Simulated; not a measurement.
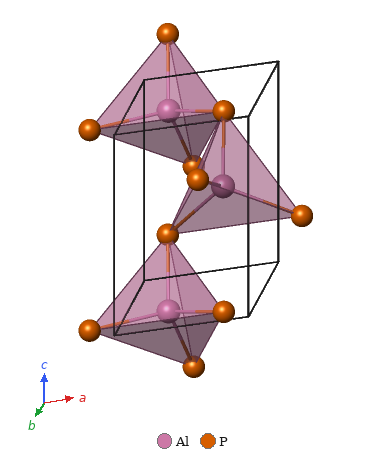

Polyhedral representation of a periodic structure, projected from a general direction. The wireframe shows the unit cell. A few atoms beyond the faces are included.

AlP, a = 4.06 Å, b = 3.89 Å, c = 6.33 Å, α = 90.00°, β = 90.00°, γ = 121.39°.

Level of theory and settings: DFT PBE, scalar-relativistic, plane waves, PAW, E_cut = 420 eV, k-point mesh 9×9×4, Gaussian smearing of 0.02 eV, no spin polarisation.

Is it conducting or gapped at this level?

Answer. A semiconductor at this level, with a gap of 1.38 eV.

What is the computed pressure?

Answer. The computed pressure is -1.7 GPa (stretched: it would shrink). The stress isn't hydrostatic: its largest component is 5.1 GPa in size.

The structure comes from a structure listed in the Materials Project. The cell was then strained or its atoms displaced on purpose. The program was used for an electronic-structure calculation on it.

Time and hardware: the run behind this (4 atoms in its input, 2 SCF iterations) needed 33 s of wall time on one thread of Arm Neoverse V1, with a peak memory of 0.43 GiB. The host was shared, so the time is rough. The program was a development build.
